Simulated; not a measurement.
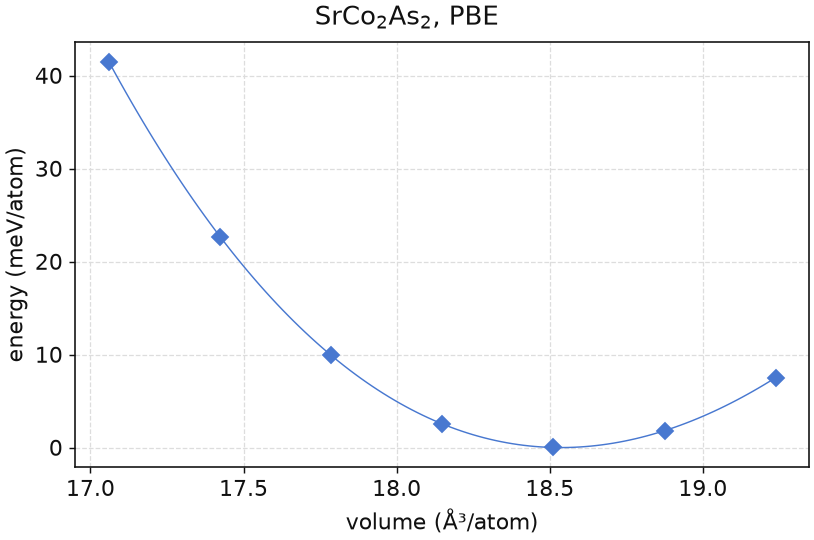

The plot gives the computed energy against volume for SrCo₂As₂, space group I4/mmm (No. 139).

Cell as given: a = 6.379 Å, b = 6.379 Å, c = 6.379 Å, α = 143.63°, β = 143.63°, γ = 52.38°; 5 atoms.

Calculation: plane-wave DFT, collinear spins; energies at scaled volumes of the given cell, shape and fractions fixed, counted from the fit's minimum, third-order Birch-Murnaghan fit. Level: PBE, collinear spin.

k mesh 9×9×9; occupations Fermi–Dirac; smearing width 0.05 eV; potentials built-in PAW; wave cutoff 420 eV; density cutoff 1680 eV.

The numbers behind the figure:

| volume (Å³/atom) | energy (meV/atom) |
| --- | --- |
| 17.06 | 41.48 |
| 17.42 | 22.69 |
| 17.79 | 9.92 |
| 18.15 | 2.54 |
| 18.51 | 0.01 |
| 18.88 | 1.82 |
| 19.24 | 7.52 |

Keep in mind: the atomic fractions, and in a volume scan the shape, are frozen while scaling, which makes layered, chain and framework solids too stiff.

The PBE equation of state behind this (5 atoms in its input) needed 2 min of wall time on 2 threads of AMD EPYC 9B14 (Zen 4). The host was shared with other jobs. The program was a development build.
